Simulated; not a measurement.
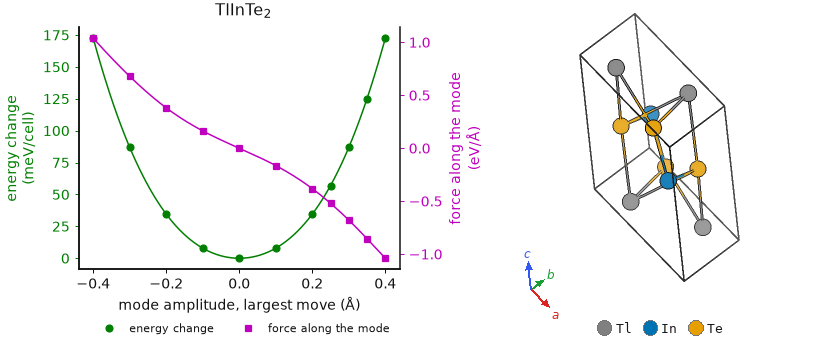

Plotted: energy change and force along the mode against mode amplitude for TlInTe₂, space group I4/mcm (No. 140). The cell is drawn beside the plot.

Starting cell:
```yaml
crystal:
  lattice:
    - [-4.22363, 4.22363, 3.59405]
    - [4.22363, -4.22363, 3.59405]
    - [4.22363, 4.22363, -3.59405]
  atoms:
    - { symbol: Tl, position: [0.25000, 0.25000, 0.00000] }
    - { symbol: Tl, position: [0.75000, 0.75000, 0.00000] }
    - { symbol: In, position: [0.75000, 0.25000, 0.50000] }
    - { symbol: In, position: [0.25000, 0.75000, 0.50000] }
    - { symbol: Te, position: [0.68444, 0.18444, 0.86888] }
    - { symbol: Te, position: [0.18444, 0.31556, 0.50000] }
    - { symbol: Te, position: [0.31556, 0.81556, 0.13112] }
    - { symbol: Te, position: [0.81556, 0.68444, 0.50000] }
```

Displacement pattern for amplitude 1 (x, y, z for each atom, in the order of the cell):
| atom | x | y | z |
| --- | --- | --- | --- |
| Tl1 | 0.00 | 0.00 | 1.00 |
| Tl2 | 0.00 | 0.00 | 1.00 |
| In3 | 0.00 | 0.00 | −0.57 |
| In4 | 0.00 | 0.00 | −0.57 |
| Te5 | 0.00 | 0.00 | −0.55 |
| Te6 | 0.00 | 0.00 | −0.55 |
| Te7 | 0.00 | 0.00 | −0.55 |
| Te8 | 0.00 | 0.00 | −0.55 |

Method: a normal mode of the cell frozen into a crystal at growing amplitude, by plane-wave density functional theory with PAW datasets, free energies less that of the undisturbed cell; scalar-relativistic. Level: PBE with D3(BJ), no spin polarisation.

```tsv
setting	value
wave cutoff	420 eV
k mesh	6×6×6
occupations	Gaussian
smearing width	0.03 eV
k shift	(0, 0, 0) (mesh steps)
start	relaxed
```

The points at mode amplitude −0.3, −0.1, 0.2 and 0.4 follow from computed ones by symmetry.

**Is the starting structure at a minimum along this coordinate?**

Yes: the energy rises on both sides of the starting structure, which is therefore a minimum along this path.

**What does the force along the mode do across the range?**

It falls from 1.04 eV/Å at mode amplitude −0.40 Å to −1.04 eV/Å at 0.40 Å, and changes sign near 0.00 Å.

**What does the calculation give for the harmonic force constant k (E = k x²/2 near the start)?**

1.54 eV/Å².

**What does the calculation give for the phonon wavenumber?**

25.6 cm⁻¹.

Cost: 7 of the runs behind this (PBE+D3(BJ) single point; inputs of 8 atoms) took 12 to 18 s of wall time each (median 17 s), on 2 threads of Arm Neoverse V2. Launch command: `dft run input.yaml --threads 2 --pin off --max-ram 5120MiB --backend cpu --events-out ev --progress --plain --runs-dir out`. The hosts were shared, and the program was a development build.
